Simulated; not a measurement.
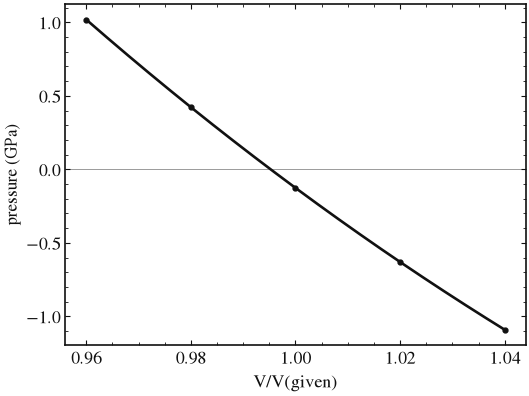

The figure shows the pressure against V/V(given) for La, space group Fm-3m (No. 225).

Cell as given: a = 3.745 Å, b = 3.745 Å, c = 3.745 Å, α = 60.00°, β = 60.00°, γ = 60.00°; 1 atom.

How it was computed, with an electronic-structure code: periodic Kohn-Sham DFT of a crystal at fixed atoms, scaled to the stated factor times the given cell; pressure positive in compression. Level: PBE.

| setting | value |
| --- | --- |
| method | frozen-core PAW |
| relativity | scalar |
| k mesh | 11×11×11 |
| occupations | Fermi–Dirac |
| smearing width | 0.05 eV |
| wave cutoff | 420 eV |
| PAW set | soft_2 |

V(given) is 37.14 Å³/atom.

What does the pressure do across the range?

It falls from 1.019 GPa at V/V(given) 0.96 to −1.091 GPa at 1.04, and changes sign near 1.00.

What does the calculation give for the volume at zero pressure from a fit of the pressures?

37 Å³/atom.

Limits of the calculation: no spin-orbit coupling on heavy atoms.

Run times: 5 timed runs behind this took 2.3 to 4.6 s of wall time each (median 2.3 s), on one thread (processor not recorded). The program was a development build.
